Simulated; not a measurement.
The cell of Ta$_{2}$O$_{5}$ in space group C2. The cell is taken from coordinates from a relaxation with the program, DFT, PAW plane waves, pbesol.

```yaml
crystal:
  lattice:
    - [5.92054, 0.00000, 0.00000]
    - [0.00000, 5.07328, 0.00000]
    - [-2.64515, 0.00000, 5.10359]
  atoms:
    - { symbol: Ta, position: [0.19117, 0.04021, 0.29216] }
    - { symbol: Ta, position: [0.30883, 0.54021, 0.70784] }
    - { symbol: O, position: [0.17660, 0.06487, 0.95612] }
    - { symbol: O, position: [0.32340, 0.56487, 0.04388] }
    - { symbol: O, position: [0.07121, 0.70431, 0.34831] }
    - { symbol: O, position: [0.42879, 0.20431, 0.65169] }
    - { symbol: O, position: [0.00000, 0.27222, 0.50000] }
    - { symbol: Ta, position: [0.69117, 0.54021, 0.29216] }
    - { symbol: Ta, position: [0.80883, 0.04021, 0.70784] }
    - { symbol: O, position: [0.67660, 0.56487, 0.95612] }
    - { symbol: O, position: [0.82340, 0.06487, 0.04388] }
    - { symbol: O, position: [0.57121, 0.20431, 0.34831] }
    - { symbol: O, position: [0.92879, 0.70431, 0.65169] }
    - { symbol: O, position: [0.50000, 0.77222, 0.50000] }
```

Bond valence s = exp((R0 − d)/b), R0 fitted to published crystal structures with b = 0.37 Å; R0 in Å: Ta5+–O 1.909.

**Calculate the bond-valence sums (anions within 5 Å).**

```tsv
site	x, y, z	formal valence	bond-valence sum	difference
Ta1	0.191, 0.040, 0.292	+5	4.83	-0.17
O1	0.177, 0.065, 0.956	−2	1.94	-0.06
O2	0.071, 0.704, 0.348	−2	2.01	0.01
O3	0.000, 0.272, 0.500	−2	1.74	-0.26
```

The global instability index (root mean square of the differences over all atoms) is 0.14 v.u.: moderate strain, common in real structures.

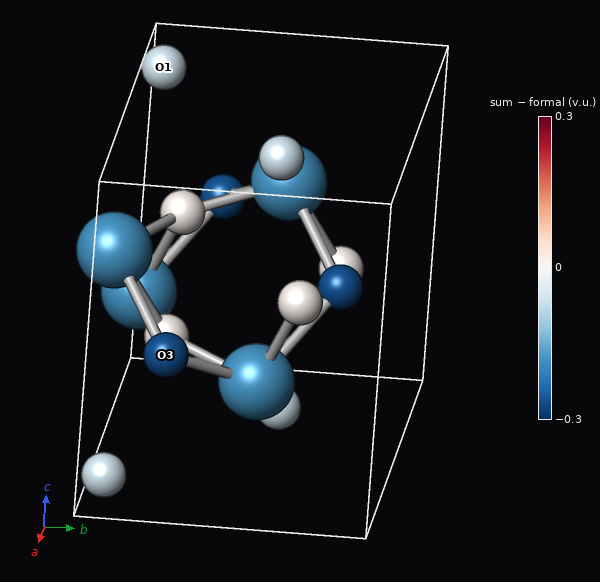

Atoms coloured by sum less the size of the formal valence, view from a free direction.

Timing: the run behind this (7 atoms in its input) took 2.1 min (wall time) on 2 threads of Arm Neoverse V1, with a peak memory of 0.36 GiB. Command: `dft run input.yaml --threads 2 --pin off --max-ram 3584MiB --backend cpu --events-out ev --progress --plain --runs-dir out`. The host was shared, and the program was a development build.
